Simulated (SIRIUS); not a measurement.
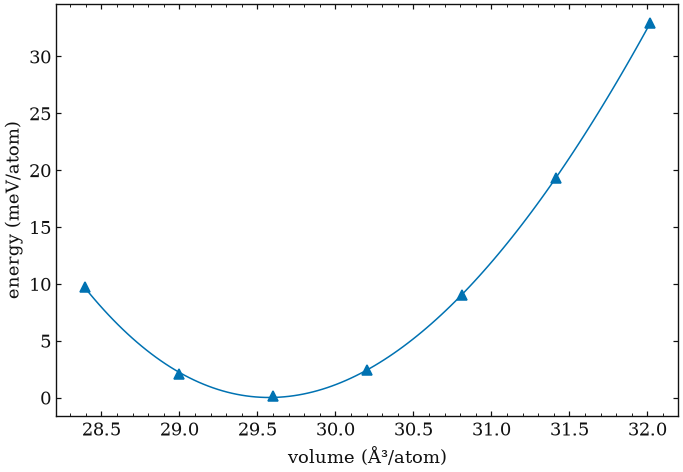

The picture above shows the energy against volume.

Calculation (SIRIUS 7.12.0): all-electron LAPW DFT, no spin polarisation; energies at scaled volumes of the given cell, shape and fractions fixed, counted from the fit's minimum, third-order Birch-Murnaghan fit. Level: LDA.

For which of these solids was it computed?
A. Sb, R-3m (No. 166)
B. WS₂, P-6m2 (No. 187)
C. Pb, Fm-3m (No. 225)

Answer. A, Sb: energy from 0.14 meV/atom to 32.96 meV/atom, V0 29.58 Å³/atom, B0 60.7 GPa. The others give: WS₂, energy from 0.31 meV/atom to 76.69 meV/atom, V0 47.87 Å³/atom, B0 63 GPa; Pb, energy from 0.11 meV/atom to 46.75 meV/atom, V0 28.98 Å³/atom, B0 52.2 GPa.

For Pb, limits of the calculation: spin-orbit coupling left out, heavy elements.

For Sb, limits of the calculation: the atomic fractions, and in a volume scan the shape, are frozen while scaling, which makes layered, chain and framework solids too stiff.

For WS₂, limits of the calculation: the atomic fractions, and in a volume scan the shape, are frozen while scaling, which makes layered, chain and framework solids too stiff.

Run times: 3 timed runs behind this (LDA equation of state) took 5.1 to 73 min of wall time each, on 1 to 2 threads of various Arm Neoverse and Intel Xeon processors. The hosts were shared with other jobs.
